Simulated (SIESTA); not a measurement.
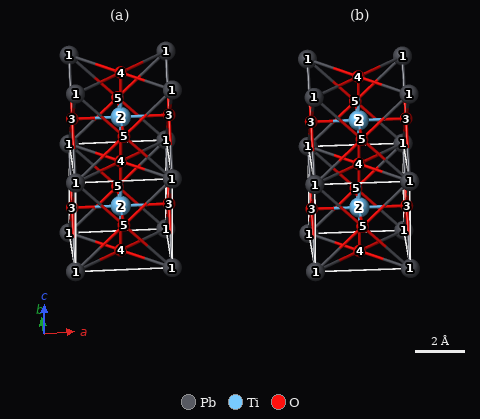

The structure of solid TiPbO3 (set up in P-1) before (left) and after (right) a relaxation, at one scale.

The picture is a ball-and-stick view of the cell of the calculation, repeated 1 × 1 × 2 with one cell outlined, seen from a free direction.

The run lets cell and atoms move, from this start: cell strained at random at fixed volume.

Computed with Kohn-Sham DFT of a periodic cell, LDA-PZ, spin-orbit coupling, PseudoDojo 0.4 standard, converted to PSML in SIESTA.

Input file:
```
SystemName                      TiPbO3
SystemLabel                     TiPbO3
NumberOfSpecies                 3
NumberOfAtoms                   5
%block ChemicalSpeciesLabel
  1  82 Pb
  2  22 Ti
  3   8 O
%endblock ChemicalSpeciesLabel

UseStructFile                   true

%block kgrid.MonkhorstPack
    5   0   0  0.0
    0   5   0  0.0
    0   0   5  0.0
%endblock kgrid.MonkhorstPack
XC.Functional                   LDA
XC.Authors                      PZ
PAO.BasisSize                   DZP
PAO.EnergyShift                 0.01 Ry
Mesh.Cutoff                     800 Ry
Spin                            spin-orbit
%block DM.InitSpin
    1   0.000     0.00     0.00
    2   0.000     0.00     0.00
    3   0.000     0.00     0.00
    4   0.000     0.00     0.00
    5   0.000     0.00     0.00
%endblock DM.InitSpin
WriteOrbMom                     true
OccupationFunction              FD
ElectronicTemperature           0.05 eV
MaxSCFIterations                120
SCF.MustConverge                false
SCF.Mixer.Method                Pulay
SCF.Mixer.Weight                0.1
SCF.Mixer.History               5
SCF.DM.Tolerance                5.0e-05
SCF.H.Tolerance                 1.0e-03 eV
WriteForces                     true
Charge.Mulliken                 end
Charge.Hirshfeld                end
Charge.Voronoi                  end
SaveRho                         true
SaveElectrostaticPotential      true
MD.TypeOfRun                    Broyden
MD.Steps                        40
MD.MaxForceTol                  0.02 eV/Ang
MD.MaxDispl                     0.1 Ang
WriteCoorStep                   true
AtomCoorFormatOut               Fractional
MD.VariableCell                 true
MD.MaxStressTol                 0.1 GPa
```

Launched with:
```bash
siesta TiPbO3.fdf > TiPbO3.out 2>&1
```

Q: Summarise the run.

A: Over 8 geometry steps the energy falls by 32.4 meV per atom. All forces vanish by symmetry, so only the cell relaxes. Pressure: −12.01 GPa at the start and −0.02 GPa at the end. No atom moves by more than 0.005 Å relative to the cell. The drawn cell changes as follows: a 3.964 → 3.884 Å (−2.0 %), b 3.981 → 3.884 Å (−2.4 %), c 3.963 → 3.884 Å (−2.0 %), α 90.4° → 90.0°, β 89.2° → 90.0°, γ 89.6° → 90.0°; the volume changes by −6.3 %. Near-neighbour distances that change, for instance: Pb1–O3 2.817 → 2.746 Å, Ti2–O5 1.990 → 1.942 Å, Ti2–O3 1.982 → 1.942 Å, Pb1–O5 2.783 → 2.746 Å. The space group (tolerance 0.01 Å) goes from C2/m (No. 12) to Pm-3m (No. 221). The run took 19 min on 1 thread of Intel(R) Xeon(R) Platinum 8488C (Sapphire Rapids), on a shared host, peak memory 0.58 GiB.
